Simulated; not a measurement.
# Geometry relaxation of Ta₂O₅ (part 1 of 4)

- system: Ta₂O₅ (21 atoms in the cell)
- method: DFT PBEsol, scalar-relativistic, plane waves, PAW, no spin polarisation

The structure derives from a Materials Project entry.

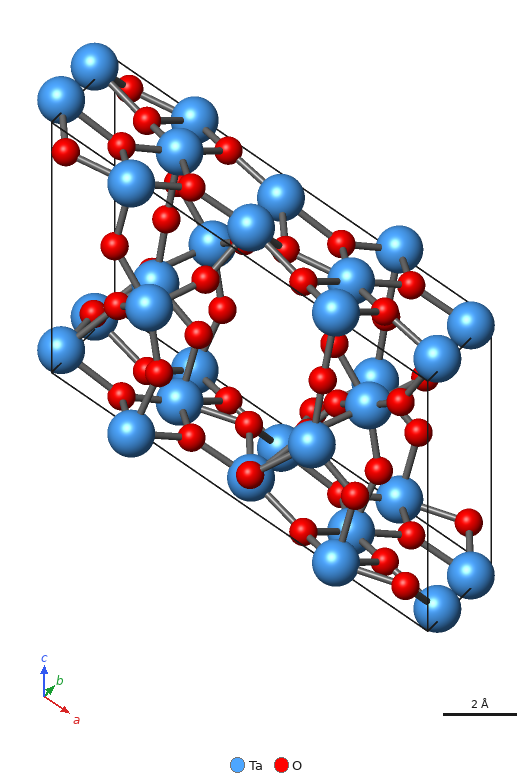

The input geometry (ball-and-stick view of the cell 2 times as large as that of the calculation, set on its symmetry axes, seen slightly off an axis). An atom can appear more than once, as a periodic image.

Results in brief

- outcome: converged
- space group (tolerance 0.01 Å): Cm (8)
- electrons treated: 168
- free energy: −67273.0968 eV
- Fermi energy: 9.378 eV
- gap on the k-point mesh: 3.18 eV
- pressure: −0.01 GPa
- final volume: 266.97 Å³
- largest force (length of the vector) at the end: 0.002 eV/Å
- final cell: a = 7.211 Å, b = 7.211 Å, c = 7.140 Å, α = 117.42°, β = 117.42°, γ = 57.72°
- hardware: 4 threads of Intel Xeon @ 2.50GHz (Skylake/Cascade Lake), 189 GiB of memory available, shared host
- wall time: 7.2 min (CPU time 27 min)
- peak memory: 1.2 GiB

Spin–orbit coupling is left out, which matters for Ta.

Input
```yaml
crystal:
  lattice:
    - [6.3302818026, -3.4993525039, 0.0]
    - [6.3302818026, 3.4993525039, 0.0]
    - [-3.7831824217, 0.0, 6.0809999688]
  atoms:
    - { symbol: Ta, position: [0.77813898, 0.25031091, 0.98481918] }
    - { symbol: Ta, position: [0.78820361, 0.78820361, 0.0251664] }
    - { symbol: Ta, position: [0.25031091, 0.77813898, 0.98481918] }
    - { symbol: Ta, position: [0.74062032, 0.74062032, 0.47234404] }
    - { symbol: Ta, position: [0.30816036, 0.30816036, 0.57177829] }
    - { symbol: Ta, position: [0.24397888, 0.24397888, 0.97849452] }
    - { symbol: O, position: [0.96202356, 0.96202356, 0.07956646] }
    - { symbol: O, position: [0.83239466, 0.83239466, 0.3214548] }
    - { symbol: O, position: [0.63172327, 0.09359596, 0.64986082] }
    - { symbol: O, position: [0.8716974, 0.45512843, 0.96481052] }
    - { symbol: O, position: [0.56512729, 0.16371416, 0.03054151] }
    - { symbol: O, position: [0.71427035, 0.71427035, 0.70631622] }
    - { symbol: O, position: [0.81872585, 0.42846196, 0.28852985] }
    - { symbol: O, position: [0.47217312, 0.47217312, 0.86341516] }
    - { symbol: O, position: [0.27915047, 0.27915047, 0.2850848] }
    - { symbol: O, position: [0.45512843, 0.8716974, 0.96481052] }
    - { symbol: O, position: [0.16371416, 0.56512729, 0.03054151] }
    - { symbol: O, position: [0.42846196, 0.81872585, 0.28852985] }
    - { symbol: O, position: [0.09359596, 0.63172327, 0.64986082] }
    - { symbol: O, position: [0.19313415, 0.19313415, 0.6584376] }
    - { symbol: O, position: [0.05941293, 0.05941293, 0.88015357] }
basis:
  ecutwfc: 420
kpoints:
  mp_grid: { grid: [4, 4, 4] }
hamiltonian:
  xc: pbesol
scf:
  occupations: { method: gaussian, width: 0.02 }
output:
  forces: true
  stress: true
  eigenvalues: true
  write_density: true
  write_potential: true
  elf: true
  volumetric_format: npy
relax:
  adjacent_minimum: "off"
  f_tol: 0.005
  max_steps: 80
  cell: { stress_tol: 0.05 }
```

Launched with:
```bash
dft run input.yaml --threads 4 --pin off --max-ram 10240MiB --backend cpu --events-out ev --progress --plain --runs-dir out
```

What the program printed
```
Engine: dft, x86_64-unknown-linux-gnu
Pseudopotentials: kind: paw
Pseudopotential: Ta, paw, valence charge 13, recommended cutoff 420 eV (normal), Ta.paw
Pseudopotential: O, paw, valence charge 6, recommended cutoff 420 eV (normal), O.paw
Functional definition: PBEsol
  exchange = pbesol_x
  correlation = pbesol_c
Crystal: 21 atoms, lattice volume = 269.411 Å³
Basis set: ecut = 420 eV, 5267 PW (Γ), exchange–correlation on 100×100×96 points (8 copies of the dense FFT grid, shifted against one another)
Bands: 105, of which v1, the nominal top of the filled ones, is band 84 counted from 1 (83 counted from 0)
Symmetry: 2 space group operations
Space group: Cm (ITA 8), of the structure as read, at distance tolerance 6.5e-5 Å
k-points: 24 of 64 (time reversal used)
Non-local potential: Ta, projectors of the file, l = 0: 3, l = 1: 2, l = 2: 2, l = 3: 1
Non-local potential: O, projectors of the file, l = 0: 2, l = 1: 2, l = 2: 1
PAW form: soft (Blöchl's): semilocal exchange-correlation on the pseudo side does not see the compensation charge
PAW frozen core: Ta, regenerated for the run's functional, and the local potential with it (the file was generated under x = pbe(κ = 0.804, μ = 0.2195149727645171), c = pbe(β = 0.06672455060314922))
PAW frozen core: O, regenerated for the run's functional, and the local potential with it (the file was generated under x = pbe(κ = 0.804, μ = 0.2195149727645171), c = pbe(β = 0.06672455060314922))
PAW one-centre angular grid: Ta, 590 points (default); XC on 64 Gauss nodes
PAW one-centre angular grid: O, 110 points (default); XC on 64 Gauss nodes
Initial density: superposition of atomic densities (neutral atoms: chi_scale 0, normalization atom), corrected by the library's trained network
Initial wavefunctions: pseudopotential atomic-orbital guess
Functional: x = pbesol(κ = 0.804, μ = 0.12345679012345678), c = pbesol(β = 0.046)
SCF iter   1: F=—  HF=-67273.284235 eV  |F-HF|=—  |Δ(HF+E_count)|=         —  Δρ=1.96e-2  dr2=9.58e-1  ethr=1.77e-3  ⟨swp⟩=7.0  Hψ=9594  notcnv=0  defer=177
preconditioner: auto → Resta (q_TF=auto, 2.522 Å⁻¹)  ε∞=5.8  [insulator: Δε(μ)=2.913 eV  Ē_g=11.350 eV  σ=0.020 eV  W_gap=1.00  n_scr=64 (ndim 8)  ℏωp=24.8 eV  f_vac=0.148  D(μ)=0.00/eV (n_scr^D=0)  ε∞_Penn≈5.8]
SCF iter   2: F=—  HF=-67273.091575 eV  |F-HF|=—  |Δ(HF+E_count)|=   1.93e-1  Δρ=6.03e-3  dr2=6.60e-2  ethr=5.70e-4  ⟨swp⟩=2.0  Hψ=4190  notcnv=0  defer=363
SCF iter   3: F=—  HF=-67273.079114 eV  |F-HF|=—  |Δ(HF+E_count)|=   1.25e-2  Δρ=1.93e-3  dr2=8.13e-3  ethr=3.93e-5  ⟨swp⟩=2.0  Hψ=3535  notcnv=0  defer=363
SCF iter   4: F=—  HF=-67273.079325 eV  |F-HF|=—  |Δ(HF+E_count)|=   2.11e-4  Δρ=9.30e-4  dr2=2.07e-3  ethr=4.84e-6  ⟨swp⟩=2.0  Hψ=3457  notcnv=0  defer=363
SCF iter   5: F=—  HF=-67273.079039 eV  |F-HF|=—  |Δ(HF+E_count)|=   2.86e-4  Δρ=2.33e-4  dr2=2.16e-4  ethr=1.23e-6  ⟨swp⟩=2.0  Hψ=3523  notcnv=0  defer=363
SCF iter   6: F=—  HF=-67273.079090 eV  |F-HF|=—  |Δ(HF+E_count)|=   5.09e-5  Δρ=1.15e-4  dr2=4.36e-5  ethr=1.28e-7  ⟨swp⟩=2.0  Hψ=3401  notcnv=0  defer=363
SCF iter   7: F=—  HF=-67273.078800 eV  |F-HF|=—  |Δ(HF+E_count)|=   2.90e-4  Δρ=6.79e-5  dr2=1.46e-5  ethr=2.59e-8  ⟨swp⟩=2.0  Hψ=3921  notcnv=0  defer=363
SCF iter   8: F=—  HF=-67273.078803 eV  |F-HF|=—  |Δ(HF+E_count)|=   3.24e-6  Δρ=2.29e-5  dr2=2.39e-6  ethr=8.69e-9  ⟨swp⟩=2.0  Hψ=3526  notcnv=0  defer=363
SCF iter   9: F=—  HF=-67273.078806 eV  |F-HF|=—  |Δ(HF+E_count)|=   3.02e-6  Δρ=1.69e-5  dr2=7.65e-7  ethr=1.42e-9  ⟨swp⟩=2.1  Hψ=3489  notcnv=0  defer=363
SCF iter  10: F=—  HF=-67273.078806 eV  |F-HF|=—  |Δ(HF+E_count)|=   1.61e-7  Δρ=7.39e-6  dr2=1.80e-7  ethr=4.55e-10  ⟨swp⟩=2.0  Hψ=3591  notcnv=0  defer=363
SCF iter  11: F=-67273.078806 eV  HF=-67273.078806 eV  |F-HF|=1.93e-8  |Δ(HF+E_count)|=   1.18e-7  Δρ=2.35e-6  dr2=2.11e-8  ethr=5.95e-11  ⟨swp⟩=17.4  Hψ=19748  notcnv=0
SCF 1 converged in 11 iterations: F = -67273.078806 eV  dr2 = 2.11e-8
  greatest PAW one-centre occupation: 1.000 electrons in one spin orbital (limit 2), on the Ta atom at site 4 (counted from 0), in its partial waves of l = 0
relax step   1: F+E_penalty+E_count = -67273.07880636 eV  Δ(F+E_penalty+E_count) = +0.000e0 eV  max|allowed force component| = 1.616e-1 eV/Å  Δτ_max = 0.0000 Å  P = -1.799 GPa  Ω = 269.411 Å³  (11 SCF iters, dr2 threshold 1.00e-7 eV, accepted)
Crystal: 21 atoms, lattice volume = 266.981 Å³
Basis set: ecut = 420 eV, 5211 PW (Γ), exchange–correlation on 100×100×96 points (8 copies of the dense FFT grid, shifted against one another)
Initial density: handed on by an earlier stage of this run
Initial wavefunctions: those handed on with the density
iter 1 solved again at ethr=3.91e-6 eV; its pass at ethr=3.10e-3 eV (dr2=6.57e-3 eV) is discarded
SCF iter   1: F=—  HF=-67273.104850 eV  |F-HF|=—  |Δ(HF+E_count)|=         —  Δρ=1.69e-3  dr2=5.64e-3  ethr=3.91e-6  ⟨swp⟩=5.1  Hψ=10503  notcnv=0  defer=1
preconditioner: auto → Resta (q_TF=auto, 2.526 Å⁻¹)  ε∞=5.6  [insulator: Δε(μ)=3.185 eV  Ē_g=11.582 eV  σ=0.020 eV  W_gap=1.00  n_scr=64 (ndim 8)  ℏωp=24.9 eV  f_vac=0.145  D(μ)=0.00/eV (n_scr^D=0)  ε∞_Penn≈5.6]
SCF iter   2: F=—  HF=-67273.103473 eV  |F-HF|=—  |Δ(HF+E_count)|=   1.38e-3  Δρ=7.03e-4  dr2=1.37e-3  ethr=3.36e-6  ⟨swp⟩=2.0  Hψ=3858  notcnv=0
SCF iter   3: F=—  HF=-67273.102874 eV  |F-HF|=—  |Δ(HF+E_count)|=   5.99e-4  Δρ=3.42e-4  dr2=3.71e-4  ethr=8.14e-7  ⟨swp⟩=3.0  Hψ=4692  notcnv=0
SCF iter   4: F=—  HF=-67273.102802 eV  |F-HF|=—  |Δ(HF+E_count)|=   7.24e-5  Δρ=9.51e-5  dr2=4.17e-5  ethr=2.21e-7  ⟨swp⟩=2.0  Hψ=3701  notcnv=0
SCF iter   5: F=—  HF=-67273.102817 eV  |F-HF|=—  |Δ(HF+E_count)|=   1.50e-5  Δρ=9.23e-5  dr2=2.24e-5  ethr=2.48e-8  ⟨swp⟩=2.0  Hψ=3960  notcnv=0
SCF iter   6: F=—  HF=-67273.102817 eV  |F-HF|=—  |Δ(HF+E_count)|=   4.72e-7  Δρ=2.29e-5  dr2=2.51e-6  ethr=1.33e-8  ⟨swp⟩=2.0  Hψ=3935  notcnv=0
SCF iter   7: F=-67273.102820 eV  HF=-67273.102820 eV  |F-HF|=8.16e-8  |Δ(HF+E_count)|=   3.34e-6  Δρ=1.68e-5  dr2=7.65e-7  ethr=1.25e-9  ⟨swp⟩=18.6  Hψ=23599  notcnv=0
SCF 2 converged in 7 iterations: F = -67273.102820 eV  dr2 = 7.65e-7
relax step   2: F+E_penalty+E_count = -67273.10282036 eV  Δ(F+E_penalty+E_count) = -2.401e-2 eV  max|allowed force component| = 1.166e-1 eV/Å  Δτ_max = 0.0111 Å  P = +0.318 GPa  Ω = 266.981 Å³  energy of the carried Pulay correction = +1.090e-2 eV  (7 SCF iters, dr2 threshold 2.10e-6 eV, accepted)
Crystal: 21 atoms, lattice volume = 267.252 Å³
Basis set: ecut = 420 eV, 5227 PW (Γ), exchange–correlation on 100×100×96 points (8 copies of the dense FFT grid, shifted against one another)
iter 1 solved again at ethr=1.52e-7 eV; its pass at ethr=3.10e-3 eV (dr2=2.55e-4 eV) is discarded
SCF iter   1: F=—  HF=-67273.103003 eV  |F-HF|=—  |Δ(HF+E_count)|=         —  Δρ=4.15e-4  dr2=2.48e-4  ethr=1.52e-7  ⟨swp⟩=3.0  Hψ=9438  notcnv=0
preconditioner: auto → Resta (q_TF=auto, 2.525 Å⁻¹)  ε∞=5.6  [insulator: Δε(μ)=3.181 eV  Ē_g=11.575 eV  σ=0.020 eV  W_gap=1.00  n_scr=64 (ndim 8)  ℏωp=24.9 eV  f_vac=0.146  D(μ)=0.00/eV (n_scr^D=0)  ε∞_Penn≈5.6]
SCF iter   2: F=—  HF=-67273.102939 eV  |F-HF|=—  |Δ(HF+E_count)|=   6.43e-5  Δρ=2.11e-4  dr2=6.45e-5  ethr=1.48e-7  ⟨swp⟩=2.5  Hψ=3932  notcnv=0
SCF iter   3: F=—  HF=-67273.102930 eV  |F-HF|=—  |Δ(HF+E_count)|=   8.88e-6  Δρ=9.41e-5  dr2=1.98e-5  ethr=3.84e-8  ⟨swp⟩=2.0  Hψ=3733  notcnv=0
SCF iter   4: F=—  HF=-67273.102926 eV  |F-HF|=—  |Δ(HF+E_count)|=   3.53e-6  Δρ=1.79e-5  dr2=9.54e-7  ethr=1.18e-8  ⟨swp⟩=2.0  Hψ=3777  notcnv=0
SCF iter   5: F=-67273.102926 eV  HF=-67273.102926 eV  |F-HF|=1.29e-7  |Δ(HF+E_count)|=   2.09e-7  Δρ=1.06e-5  dr2=2.90e-7  ethr=5.06e-10  ⟨swp⟩=18.8  Hψ=23734  notcnv=0
SCF 3 converged in 5 iterations: F = -67273.102926 eV  dr2 = 2.90e-7
relax step   3: F+E_penalty+E_count = -67273.10292625 eV  Δ(F+E_penalty+E_count) = -1.059e-4 eV  max|allowed force component| = 8.212e-2 eV/Å  Δτ_max = 0.0046 Å  P = +0.087 GPa  Ω = 267.252 Å³  energy of the carried Pulay correction = +9.684e-3 eV  (5 SCF iters, dr2 threshold 8.50e-7 eV, accepted)
Crystal: 21 atoms, lattice volume = 267.040 Å³
iter 1 solved again at ethr=4.14e-6 eV; its pass at ethr=3.10e-3 eV (dr2=6.95e-3 eV) is discarded
SCF iter   1: F=—  HF=-67273.106935 eV  |F-HF|=—  |Δ(HF+E_count)|=         —  Δρ=2.30e-3  dr2=7.51e-3  ethr=4.14e-6  ⟨swp⟩=6.3  Hψ=10903  notcnv=0  defer=1
preconditioner: auto → Resta (q_TF=auto, 2.525 Å⁻¹)  ε∞=5.6  [insulator: Δε(μ)=3.179 eV  Ē_g=11.575 eV  σ=0.020 eV  W_gap=1.00  n_scr=64 (ndim 8)  ℏωp=24.9 eV  f_vac=0.146  D(μ)=0.00/eV (n_scr^D=0)  ε∞_Penn≈5.6]
SCF iter   2: F=—  HF=-67273.105380 eV  |F-HF|=—  |Δ(HF+E_count)|=   1.56e-3  Δρ=1.17e-3  dr2=1.89e-3  ethr=4.14e-6  ⟨swp⟩=2.6  Hψ=4027  notcnv=0
SCF iter   3: F=—  HF=-67273.105024 eV  |F-HF|=—  |Δ(HF+E_count)|=   3.56e-4  Δρ=4.50e-4  dr2=4.39e-4  ethr=1.13e-6  ⟨swp⟩=2.0  Hψ=4090  notcnv=0
SCF iter   4: F=—  HF=-67273.104942 eV  |F-HF|=—  |Δ(HF+E_count)|=   8.17e-5  Δρ=8.93e-5  dr2=2.21e-5  ethr=2.61e-7  ⟨swp⟩=2.0  Hψ=3804  notcnv=0
SCF iter   5: F=—  HF=-67273.104647 eV  |F-HF|=—  |Δ(HF+E_count)|=   2.94e-4  Δρ=3.43e-5  dr2=3.71e-6  ethr=1.32e-8  ⟨swp⟩=2.0  Hψ=4093  notcnv=0
SCF iter   6: F=—  HF=-67273.104648 eV  |F-HF|=—  |Δ(HF+E_count)|=   1.01e-7  Δρ=1.88e-5  dr2=9.90e-7  ethr=2.21e-9  ⟨swp⟩=2.0  Hψ=3792  notcnv=0
SCF iter   7: F=-67273.104648 eV  HF=-67273.104648 eV  |F-HF|=9.91e-8  |Δ(HF+E_count)|=   1.86e-7  Δρ=5.00e-6  dr2=1.36e-7  ethr=2.51e-10  ⟨swp⟩=18.6  Hψ=22477  notcnv=0
SCF 4 converged in 7 iterations: F = -67273.104648 eV  dr2 = 1.36e-7
relax step   4: F+E_penalty+E_count = -67273.10464784 eV  Δ(F+E_penalty+E_count) = -1.722e-3 eV  max|allowed force component| = 7.411e-2 eV/Å  Δτ_max = 0.0254 Å  P = +0.014 GPa  Ω = 267.040 Å³  energy of the carried Pulay correction = +1.064e-2 eV  (7 SCF iters, dr2 threshold 4.21e-7 eV, accepted)
Crystal: 21 atoms, lattice volume = 267.117 Å³
Basis set: ecut = 420 eV, 5215 PW (Γ), exchange–correlation on 100×100×96 points (8 copies of the dense FFT grid, shifted against one another)
iter 1 solved again at ethr=5.68e-7 eV; its pass at ethr=3.10e-3 eV (dr2=9.54e-4 eV) is discarded
SCF iter   1: F=—  HF=-67273.106137 eV  |F-HF|=—  |Δ(HF+E_count)|=         —  Δρ=8.57e-4  dr2=1.02e-3  ethr=5.68e-7  ⟨swp⟩=5.8  Hψ=10211  notcnv=0
preconditioner: auto → Resta (q_TF=auto, 2.525 Å⁻¹)  ε∞=5.6  [insulator: Δε(μ)=3.181 eV  Ē_g=11.573 eV  σ=0.020 eV  W_gap=1.00  n_scr=64 (ndim 8)  ℏωp=24.9 eV  f_vac=0.146  D(μ)=0.00/eV (n_scr^D=0)  ε∞_Penn≈5.6]
SCF iter   2: F=—  HF=-67273.105932 eV  |F-HF|=—  |Δ(HF+E_count)|=   2.05e-4  Δρ=4.34e-4  dr2=2.66e-4  ethr=5.68e-7  ⟨swp⟩=2.2  Hψ=4106  notcnv=0
SCF iter   3: F=—  HF=-67273.105570 eV  |F-HF|=—  |Δ(HF+E_count)|=   3.62e-4  Δρ=1.59e-4  dr2=5.48e-5  ethr=1.58e-7  ⟨swp⟩=2.0  Hψ=4074  notcnv=0
SCF iter   4: F=—  HF=-67273.105559 eV  |F-HF|=—  |Δ(HF+E_count)|=   1.04e-5  Δρ=3.47e-5  dr2=4.03e-6  ethr=3.26e-8  ⟨swp⟩=2.0  Hψ=3922  notcnv=0
SCF iter   5: F=—  HF=-67273.105559 eV  |F-HF|=—  |Δ(HF+E_count)|=   7.44e-8  Δρ=1.78e-5  dr2=9.31e-7  ethr=2.40e-9  ⟨swp⟩=2.0  Hψ=3854  notcnv=0
SCF iter   6: F=-67273.105559 eV  HF=-67273.105559 eV  |F-HF|=4.09e-8  |Δ(HF+E_count)|=   5.14e-8  Δρ=6.65e-6  dr2=1.41e-7  ethr=2.04e-10  ⟨swp⟩=19.0  Hψ=23597  notcnv=0
SCF 5 converged in 6 iterations: F = -67273.105559 eV  dr2 = 1.41e-7
relax step   5: F+E_penalty+E_count = -67273.10555941 eV  Δ(F+E_penalty+E_count) = -9.116e-4 eV  max|allowed force component| = 3.253e-2 eV/Å  Δτ_max = 0.0084 Å  P = -0.041 GPa  Ω = 267.117 Å³  energy of the carried Pulay correction = +1.029e-2 eV  (6 SCF iters, dr2 threshold 3.43e-7 eV, accepted)
Crystal: 21 atoms, lattice volume = 267.073 Å³
Basis set: ecut = 420 eV, 5219 PW (Γ), exchange–correlation on 100×100×96 points (8 copies of the dense FFT grid, shifted against one another)
iter 1 solved again at ethr=2.27e-7 eV; its pass at ethr=3.10e-3 eV (dr2=3.81e-4 eV) is discarded
SCF iter   1: F=—  HF=-67273.106320 eV  |F-HF|=—  |Δ(HF+E_count)|=         —  Δρ=5.02e-4  dr2=4.01e-4  ethr=2.27e-7  ⟨swp⟩=5.1  Hψ=10026  notcnv=0  defer=2
preconditioner: auto → Resta (q_TF=auto, 2.525 Å⁻¹)  ε∞=5.6  [insulator: Δε(μ)=3.179 eV  Ē_g=11.573 eV  σ=0.020 eV  W_gap=1.00  n_scr=64 (ndim 8)  ℏωp=24.9 eV  f_vac=0.146  D(μ)=0.00/eV (n_scr^D=0)  ε∞_Penn≈5.6]
SCF iter   2: F=—  HF=-67273.106253 eV  |F-HF|=—  |Δ(HF+E_count)|=   6.74e-5  Δρ=2.56e-4  dr2=9.00e-5  ethr=2.27e-7  ⟨swp⟩=2.5  Hψ=3691  notcnv=0
SCF iter   3: F=—  HF=-67273.106225 eV  |F-HF|=—  |Δ(HF+E_count)|=   2.81e-5  Δρ=1.16e-4  dr2=3.09e-5  ethr=5.36e-8  ⟨swp⟩=2.0  Hψ=3741  notcnv=0
SCF iter   4: F=—  HF=-67273.105924 eV  |F-HF|=—  |Δ(HF+E_count)|=   3.01e-4  Δρ=2.17e-5  dr2=1.12e-6  ethr=1.84e-8  ⟨swp⟩=2.0  Hψ=3692  notcnv=0
SCF iter   5: F=—  HF=-67273.105924 eV  |F-HF|=—  |Δ(HF+E_count)|=   7.04e-8  Δρ=7.65e-6  dr2=1.51e-7  ethr=6.66e-10  ⟨swp⟩=2.0  Hψ=3891  notcnv=0
SCF iter   6: F=-67273.105924 eV  HF=-67273.105924 eV  |F-HF|=1.49e-8  |Δ(HF+E_count)|=   1.09e-8  Δρ=4.15e-6  dr2=4.24e-8  ethr=3.94e-11  ⟨swp⟩=18.3  Hψ=21729  notcnv=0
SCF 6 converged in 6 iterations: F = -67273.105924 eV  dr2 = 4.24e-8
relax step   6: F+E_penalty+E_count = -67273.10592386 eV  Δ(F+E_penalty+E_count) = -3.644e-4 eV  max|allowed force component| = 1.661e-2 eV/Å  Δτ_max = 0.0041 Å  P = +0.002 GPa  Ω = 267.073 Å³  energy of the carried Pulay correction = +1.049e-2 eV  (6 SCF iters, dr2 threshold 6.61e-8 eV, accepted)
Crystal: 21 atoms, lattice volume = 267.065 Å³
iter 1 solved again at ethr=2.60e-8 eV; its pass at ethr=3.10e-3 eV (dr2=4.37e-5 eV) is discarded
SCF iter   1: F=—  HF=-67273.106328 eV  |F-HF|=—  |Δ(HF+E_count)|=         —  Δρ=1.76e-4  dr2=4.53e-5  ethr=2.60e-8  ⟨swp⟩=3.1  Hψ=8872  notcnv=0
SCF iter   2: F=—  HF=-67273.106304 eV  |F-HF|=—  |Δ(HF+E_count)|=   2.40e-5  Δρ=8.90e-5  dr2=1.15e-5  ethr=2.60e-8  ⟨swp⟩=2.4  Hψ=4061  notcnv=0
SCF iter   3: F=—  HF=-67273.106006 eV  |F-HF|=—  |Δ(HF+E_count)|=   2.99e-4  Δρ=4.16e-5  dr2=3.64e-6  ethr=6.83e-9  ⟨swp⟩=2.0  Hψ=4046  notcnv=0
SCF iter   4: F=—  HF=-67273.106005 eV  |F-HF|=—  |Δ(HF+E_count)|=   6.79e-7  Δρ=7.69e-6  dr2=2.37e-7  ethr=2.16e-9  ⟨swp⟩=2.0  Hψ=3818  notcnv=0
SCF iter   5: F=—  HF=-67273.106005 eV  |F-HF|=—  |Δ(HF+E_count)|=   5.65e-9  Δρ=3.68e-6  dr2=4.05e-8  ethr=1.41e-10  ⟨swp⟩=2.0  Hψ=4045  notcnv=0
SCF iter   6: F=-67273.106005 eV  HF=-67273.106005 eV  |F-HF|=1.25e-9  |Δ(HF+E_count)|=   1.31e-9  Δρ=1.86e-6  dr2=1.11e-8  ethr=1.03e-11  ⟨swp⟩=16.1  Hψ=20056  notcnv=0
SCF 7 converged in 6 iterations: F = -67273.106005 eV  dr2 = 1.11e-8
relax step   7: F+E_penalty+E_count = -67273.10600489 eV  Δ(F+E_penalty+E_count) = -8.104e-5 eV  max|allowed force component| = 6.594e-3 eV/Å  Δτ_max = 0.0019 Å  P = -0.000 GPa  Ω = 267.065 Å³  energy of the carried Pulay correction = +1.053e-2 eV  (6 SCF iters, dr2 threshold 1.72e-8 eV, accepted)
Crystal: 21 atoms, lattice volume = 267.066 Å³
iter 1 solved again at ethr=2.98e-9 eV; its pass at ethr=3.10e-3 eV (dr2=5.01e-6 eV) is discarded
SCF iter   1: F=—  HF=-67273.106019 eV  |F-HF|=—  |Δ(HF+E_count)|=         —  Δρ=5.76e-5  dr2=5.26e-6  ethr=2.98e-9  ⟨swp⟩=3.0  Hψ=9011  notcnv=0
SCF iter   2: F=—  HF=-67273.106007 eV  |F-HF|=—  |Δ(HF+E_count)|=   1.21e-5  Δρ=2.89e-5  dr2=1.24e-6  ethr=2.98e-9  ⟨swp⟩=2.5  Hψ=3755  notcnv=0
SCF iter   3: F=—  HF=-67273.106007 eV  |F-HF|=—  |Δ(HF+E_count)|=   1.77e-7  Δρ=1.41e-5  dr2=3.98e-7  ethr=7.36e-10  ⟨swp⟩=2.0  Hψ=3733  notcnv=0
SCF iter   4: F=—  HF=-67273.106007 eV  |F-HF|=—  |Δ(HF+E_count)|=   6.86e-8  Δρ=2.69e-6  dr2=2.66e-8  ethr=2.37e-10  ⟨swp⟩=2.0  Hψ=3831  notcnv=0
SCF iter   5: F=—  HF=-67273.106007 eV  |F-HF|=—  |Δ(HF+E_count)|=  4.37e-11  Δρ=1.17e-6  dr2=4.09e-9  ethr=1.58e-11  ⟨swp⟩=2.0  Hψ=4022  notcnv=0
SCF iter   6: F=-67273.106007 eV  HF=-67273.106007 eV  |F-HF|=3.93e-10  |Δ(HF+E_count)|=  3.35e-10  Δρ=6.64e-7  dr2=1.11e-9  ethr=1.62e-12  ⟨swp⟩=13.4  Hψ=17221  notcnv=0
SCF 8 converged in 6 iterations: F = -67273.106007 eV  dr2 = 1.11e-9
```
